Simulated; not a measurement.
## Run report: Ga23P24, single-point calculation (part 2 of 2)

Continued. System: Ga23P24 (defect cell, 47 atoms in the cell). Method: DFT, PBE, plane waves, PAW, spin-polarised; cutoff 420 eV, 2×2×2 k-mesh, Methfessel–Paxton smearing of 5 eV, collinear spins. The structure derives from a Materials Project entry. Some settings of this run were made unusual or wrong on purpose.

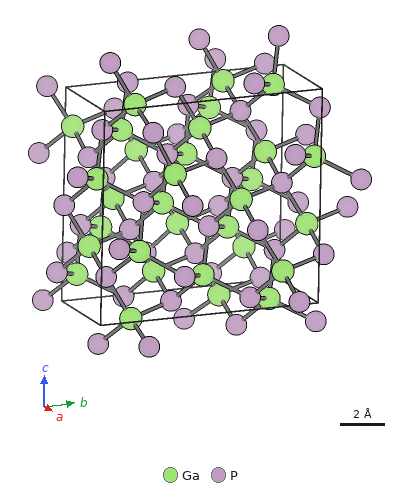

**Figure 1.** The structure as given in the input (ball-and-stick view of the cell of the calculation, seen slightly off an axis; bonded neighbours outside the cell are drawn too). An atom can appear more than once, as a periodic image.

## Output, continued
```
--- Forces (eV/Å), atoms counted from 1 ---
  atom   1  Ga    -0.00611392    -0.06050153     0.00828084
  atom   2  Ga    -0.06563536     0.03845283    -0.00129242
  atom   3  Ga    -0.04933890     0.03554558     0.00828084
  atom   4  Ga     0.06611881     0.03761547    -0.00129242
  atom   5  Ga     0.00975448     0.00635965     0.03068394
  atom   6  Ga     0.05545282     0.02495595     0.00828084
  atom   7  Ga    -0.00048345    -0.07606831    -0.00129242
  atom   8  Ga    -0.01038486     0.00526780     0.03068394
  atom   9  Ga     0.00063038    -0.01162745     0.03068394
  atom  10  Ga    -0.00000000     0.00000000    -0.00842733
  atom  11  Ga    -0.00000000     0.00000000    -0.06393990
  atom  12  Ga    -0.02977111     0.02498949     0.08384912
  atom  13  Ga    -0.00675598    -0.03827728     0.08384912
  atom  14  Ga     0.00394276     0.02577463     0.01890932
  atom  15  Ga    -0.01544588    -0.00599958    -0.04783982
  atom  16  Ga     0.03652709     0.01328779     0.08384912
  atom  17  Ga     0.02027184    -0.01074765     0.04812864
  atom  18  Ga    -0.00082818     0.02292976     0.04812864
  atom  19  Ga    -0.01944366    -0.01218210     0.04812864
  atom  20  Ga    -0.02429287    -0.00947279     0.01890932
  atom  21  Ga     0.00252715     0.01637631    -0.04783982
  atom  22  Ga     0.02035011    -0.01630185     0.01890932
  atom  23  Ga     0.01291873    -0.01037673    -0.04783982
  atom  24  P     -0.00000000     0.00000000    -0.26249065
  atom  25  P     -0.03589411    -0.03722103    -0.03305794
  atom  26  P      0.00146833    -0.04553644    -0.04580988
  atom  27  P     -0.01428730     0.04969573    -0.03305794
  atom  28  P     -0.04016988     0.02149661    -0.04580988
  atom  29  P     -0.02061502    -0.04922750    -0.02093521
  atom  30  P      0.05018141    -0.01247469    -0.03305794
  atom  31  P      0.03870155     0.02403983    -0.04580988
  atom  32  P      0.05293978     0.00676062    -0.02093521
  atom  33  P     -0.03232476     0.04246688    -0.02093521
  atom  34  P     -0.00000000     0.00000000    -0.00715568
  atom  35  P      0.00000000    -0.00000000     0.05233797
  atom  36  P      0.19529703    -0.12166885     0.09995570
  atom  37  P      0.00771980     0.22996661     0.09995570
  atom  38  P      0.06142699    -0.01163115    -0.05650105
  atom  39  P      0.03419249    -0.05536664     0.03195224
  atom  40  P     -0.20301683    -0.10829776     0.09995570
  atom  41  P     -0.01778931     0.00612127    -0.01977131
  atom  42  P      0.00359348    -0.01846663    -0.01977131
  atom  43  P      0.01419583     0.01234536    -0.01977131
  atom  44  P     -0.02064063     0.05901291    -0.05650105
  atom  45  P     -0.06504516    -0.00192825     0.03195224
  atom  46  P     -0.04078636    -0.04738176    -0.05650105
  atom  47  P      0.03085267     0.05729488     0.03195224
  max |Σ_I F_I| component: 1.91e-5 eV/Å
--- Band table (eV) ---
  k-point 0 ↑: bands = ["-8.0778", "-8.0760", "-8.0743", "-8.0677", "-8.0670", "-8.0631", "-8.0630", "-8.0596", "-8.0577", "-8.0570", ... 394 levels left out ..., "21.0814", "21.1040", "21.1046", "21.2781", "21.3447", "21.4054", "21.4163", "21.4264", "21.4295", "21.4452", "21.5282", "21.5413", "21.7226", "21.9478", "21.9672", "22.0015", "22.1359", "22.1773", "22.2587", "22.3334", "22.3796", "22.4613", "22.6125", "22.6167", "22.6390", "22.6704", "22.7756", "22.7915", "22.8492",
      "22.9192", "22.9633", "22.9665", "23.0423", "23.0691", "23.0712", "23.1275", "23.1531", "23.1772", "23.2174", "23.3174", "23.3961", "23.4293", "23.5276", "23.6109", "23.6253", "23.6558", "23.6804", "23.7436", "23.7494", "23.8186", "23.8240", "23.9004", "23.9054", "23.9350", "23.9896", "24.0044", "24.0084", "24.1753", "24.1929", "24.2544", "24.2723", "24.3782", "24.3842", "24.4357", "24.4917", "24.5638", "24.7865", "24.9909", "25.0478",
      "25.0880", "25.1681", "25.2043", "25.2213", "25.2674", "25.2697", "25.3075", "25.3683", "25.4049", "25.5108", "25.5561", "25.6168", "25.6548", "25.6980", "25.7224", "25.7596", "25.7838", "25.9338", "25.9879", "26.0094", "26.2382", "26.2963", "26.3244", "26.3717", "26.4101", "26.4543", "26.4949", "26.5750", "26.6127", "26.7040", "26.7392", "26.7713", "26.7805", "26.8261", "26.8990", "26.9567", "27.0015", "27.0646", "27.0804", "27.1237",
      "27.2019", "27.2075", "27.2910", "27.3183", "27.3973", "27.4856", "27.4967", "27.6290", "27.6450", "27.6829", "27.6863", "27.7734", "27.7833", "27.8807", "27.9481", "27.9947", "28.0151", "28.0310", "28.0401", "28.1144", "28.1331", "28.1505", "28.1840", "28.1953", "28.2447", "28.3416", "28.3542", "28.4421", "28.4582", "28.5324", "28.5405", "28.5900", "28.6026", "28.6464", "28.6586", "28.6672", "28.6993", "28.7853", "28.7878", "28.7933",
      "28.8973", "28.9133", "28.9156", "28.9624", "28.9658", "28.9781", "29.0820", "29.1070", "29.2249", "29.2352", "29.3076", "29.3278", "29.6124", "29.6273", "29.6662", "29.7999", "29.8507", "29.8712", "30.0351", "30.1823", "30.2408", "30.2425", "30.3240", "30.3552", "30.3989", "30.4714", "30.4921", "30.5616", "30.6063", "30.6207", "30.7885", "30.8373", "30.8463", "30.9064", "30.9104", "30.9668", "30.9773", "31.0097", "31.0156", "31.0445",
      "31.0713", "31.1108", "31.1471", "31.1808", "31.2499", "31.3368", "31.3489", "31.4316", "31.5227", "31.6317", "31.6804"]
  k-point 1 ↑: bands = ["-8.0773", "-8.0747", "-8.0739", "-8.0687", "-8.0651", "-8.0626", "-8.0617", "-8.0590", "-8.0573", "-8.0557", ... 394 levels left out ..., "21.0474", "21.0906", "21.1613", "21.2312", "21.3142", "21.3840", "21.4299", "21.4648", "21.5176", "21.5896", "21.6249", "21.6685", "21.7432", "21.7867", "21.8257", "21.9479", "21.9951", "22.0126", "22.1086", "22.1299", "22.2249", "22.3859", "22.3925", "22.4480", "22.5355", "22.5870", "22.6684", "22.7021", "22.7344",
      "22.7846", "22.8102", "22.8483", "22.9027", "22.9340", "22.9586", "23.0172", "23.1153", "23.1291", "23.2275", "23.3253", "23.3479", "23.4531", "23.5227", "23.5889", "23.6244", "23.7108", "23.7641", "23.8491", "23.8856", "23.9348", "24.0211", "24.0433", "24.1197", "24.1794", "24.3453", "24.3668", "24.4333", "24.4533", "24.4737", "24.4952", "24.5455", "24.5723", "24.6089", "24.6286", "24.6459", "24.7124", "24.7349", "24.8055", "24.9104",
      "24.9489", "24.9642", "24.9893", "25.0441", "25.0934", "25.1198", "25.1615", "25.1879", "25.2056", "25.2509", "25.3232", "25.3513", "25.4076", "25.4679", "25.5402", "25.5653", "25.6306", "25.6808", "25.7613", "25.8013", "25.8494", "25.9131", "25.9365", "25.9839", "26.0505", "26.1163", "26.1435", "26.1924", "26.2657", "26.4220", "26.4945", "26.5382", "26.6191", "26.6361", "26.7129", "26.7571", "26.8144", "26.8623", "26.9339", "27.0976",
      "27.1060", "27.1503", "27.2649", "27.3030", "27.3939", "27.4289", "27.4867", "27.5281", "27.5681", "27.6011", "27.6609", "27.7013", "27.7487", "27.7865", "27.8271", "27.8563", "27.8760", "28.0654", "28.2139", "28.2286", "28.2594", "28.2865", "28.3179", "28.3559", "28.3840", "28.4180", "28.4294", "28.4752", "28.5554", "28.5627", "28.6932", "28.7479", "28.8056", "28.8241", "28.8441", "28.8755", "28.9964", "29.0160", "29.0604", "29.1012",
      "29.1603", "29.1829", "29.2543", "29.3725", "29.4275", "29.4567", "29.5099", "29.6159", "29.6713", "29.7762", "29.7940", "29.8822", "29.9165", "29.9807", "30.0228", "30.0834", "30.1416", "30.1863", "30.2572", "30.2812", "30.3208", "30.3878", "30.4290", "30.4879", "30.5040", "30.5435", "30.5645", "30.5934", "30.6183", "30.6328", "30.6437", "30.6942", "30.7320", "30.7511", "30.7894", "30.8109", "30.8723", "30.8874", "30.9592", "31.0107",
      "31.0548", "31.0985", "31.1460", "31.2148", "31.2677", "31.2847", "31.3539", "31.3764", "31.4144", "31.5217", "31.5453"]
  k-point 0 ↓: bands = ["-8.0778", "-8.0760", "-8.0743", "-8.0677", "-8.0670", "-8.0631", "-8.0630", "-8.0596", "-8.0577", "-8.0570", ... 394 levels left out ..., "21.0814", "21.1040", "21.1046", "21.2781", "21.3447", "21.4054", "21.4163", "21.4264", "21.4295", "21.4452", "21.5282", "21.5413", "21.7226", "21.9478", "21.9672", "22.0015", "22.1359", "22.1773", "22.2587", "22.3334", "22.3796", "22.4613", "22.6125", "22.6167", "22.6390", "22.6704", "22.7756", "22.7915", "22.8492",
      "22.9192", "22.9633", "22.9665", "23.0423", "23.0691", "23.0712", "23.1275", "23.1531", "23.1772", "23.2174", "23.3174", "23.3961", "23.4293", "23.5276", "23.6109", "23.6253", "23.6558", "23.6804", "23.7436", "23.7494", "23.8186", "23.8240", "23.9004", "23.9054", "23.9350", "23.9896", "24.0044", "24.0084", "24.1753", "24.1929", "24.2544", "24.2723", "24.3782", "24.3842", "24.4357", "24.4917", "24.5638", "24.7865", "24.9909", "25.0478",
      "25.0880", "25.1681", "25.2043", "25.2213", "25.2674", "25.2697", "25.3075", "25.3683", "25.4049", "25.5108", "25.5561", "25.6168", "25.6548", "25.6980", "25.7224", "25.7596", "25.7838", "25.9338", "25.9879", "26.0094", "26.2382", "26.2963", "26.3244", "26.3717", "26.4101", "26.4543", "26.4949", "26.5750", "26.6127", "26.7040", "26.7392", "26.7713", "26.7806", "26.8261", "26.8990", "26.9567", "27.0015", "27.0646", "27.0804", "27.1237",
      "27.2019", "27.2075", "27.2910", "27.3183", "27.3973", "27.4856", "27.4967", "27.6290", "27.6450", "27.6829", "27.6863", "27.7734", "27.7833", "27.8807", "27.9481", "27.9947", "28.0151", "28.0310", "28.0401", "28.1144", "28.1331", "28.1505", "28.1840", "28.1953", "28.2447", "28.3416", "28.3542", "28.4421", "28.4582", "28.5324", "28.5405", "28.5900", "28.6026", "28.6464", "28.6586", "28.6672", "28.6993", "28.7853", "28.7878", "28.7933",
      "28.8973", "28.9133", "28.9156", "28.9624", "28.9658", "28.9781", "29.0820", "29.1070", "29.2249", "29.2352", "29.3076", "29.3278", "29.6124", "29.6273", "29.6662", "29.7999", "29.8507", "29.8712", "30.0351", "30.1823", "30.2408", "30.2425", "30.3240", "30.3552", "30.3989", "30.4714", "30.4921", "30.5616", "30.6063", "30.6207", "30.7885", "30.8373", "30.8463", "30.9064", "30.9104", "30.9668", "30.9773", "31.0097", "31.0156", "31.0445",
      "31.0713", "31.1108", "31.1471", "31.1808", "31.2499", "31.3368", "31.3489", "31.4316", "31.5227", "31.6317", "31.6804"]
  k-point 1 ↓: bands = ["-8.0773", "-8.0747", "-8.0739", "-8.0687", "-8.0651", "-8.0626", "-8.0617", "-8.0590", "-8.0573", "-8.0557", ... 394 levels left out ..., "21.0474", "21.0906", "21.1613", "21.2312", "21.3142", "21.3840", "21.4299", "21.4648", "21.5176", "21.5896", "21.6249", "21.6685", "21.7432", "21.7867", "21.8257", "21.9479", "21.9951", "22.0126", "22.1086", "22.1299", "22.2249", "22.3859", "22.3925", "22.4480", "22.5355", "22.5870", "22.6684", "22.7021", "22.7344",
      "22.7846", "22.8102", "22.8483", "22.9027", "22.9340", "22.9586", "23.0172", "23.1153", "23.1291", "23.2275", "23.3253", "23.3479", "23.4531", "23.5227", "23.5889", "23.6244", "23.7108", "23.7641", "23.8491", "23.8856", "23.9348", "24.0211", "24.0433", "24.1197", "24.1794", "24.3453", "24.3668", "24.4333", "24.4533", "24.4737", "24.4952", "24.5455", "24.5723", "24.6089", "24.6286", "24.6459", "24.7124", "24.7349", "24.8055", "24.9104",
      "24.9489", "24.9642", "24.9893", "25.0441", "25.0934", "25.1198", "25.1615", "25.1879", "25.2056", "25.2509", "25.3232", "25.3513", "25.4076", "25.4679", "25.5402", "25.5653", "25.6306", "25.6808", "25.7613", "25.8013", "25.8494", "25.9131", "25.9365", "25.9839", "26.0505", "26.1163", "26.1435", "26.1924", "26.2657", "26.4220", "26.4945", "26.5382", "26.6191", "26.6361", "26.7129", "26.7571", "26.8144", "26.8623", "26.9339", "27.0976",
      "27.1060", "27.1503", "27.2649", "27.3030", "27.3939", "27.4289", "27.4867", "27.5281", "27.5681", "27.6011", "27.6609", "27.7013", "27.7487", "27.7865", "27.8271", "27.8563", "27.8760", "28.0654", "28.2139", "28.2286", "28.2594", "28.2865", "28.3179", "28.3559", "28.3840", "28.4180", "28.4294", "28.4752", "28.5554", "28.5627", "28.6932", "28.7479", "28.8056", "28.8241", "28.8441", "28.8755", "28.9964", "29.0160", "29.0604", "29.1012",
      "29.1603", "29.1829", "29.2543", "29.3725", "29.4275", "29.4567", "29.5099", "29.6159", "29.6713", "29.7762", "29.7940", "29.8822", "29.9165", "29.9807", "30.0228", "30.0834", "30.1416", "30.1863", "30.2572", "30.2812", "30.3208", "30.3878", "30.4290", "30.4879", "30.5040", "30.5435", "30.5645", "30.5934", "30.6183", "30.6328", "30.6437", "30.6942", "30.7320", "30.7511", "30.7894", "30.8109", "30.8723", "30.8874", "30.9592", "31.0107",
      "31.0548", "31.0985", "31.1460", "31.2148", "31.2677", "31.2847", "31.3539", "31.3764", "31.4144", "31.5217", "31.5453"]
```

## Outcome

```json
{"quantity": "outcome", "value": "converged"}
{"quantity": "electrons treated", "value": "419"}
{"quantity": "free energy", "value": "−105140.4577 eV"}
{"quantity": "Fermi energy", "value": "7.172 eV"}
{"quantity": "gap on the k-point mesh", "value": "none (metallic)"}
{"quantity": "net moment of the cell", "value": "0.00 μB"}
{"quantity": "integrated absolute moment", "value": "0.00 μB"}
{"quantity": "largest force (length of the vector)", "value": "0.262 eV/Å"}
{"quantity": "hardware", "value": "4 threads of Oxide Virtual Turin-like (Zen 5), 32 GiB of memory available, shared host"}
{"quantity": "wall time", "value": "78 s (CPU time 5.1 min)"}
{"quantity": "peak memory", "value": "6.1 GiB"}
```

## What went wrong

A setting was made wrong on purpose: a smearing of electronvolts (`scf.occupations`). So wide a smearing fills empty bands and washes out gaps and moments. The run converged all the same; its numbers are those of the faulty input and shouldn't be used. Notes on the run: starting moments were lost or changed; no lower state was ruled out.
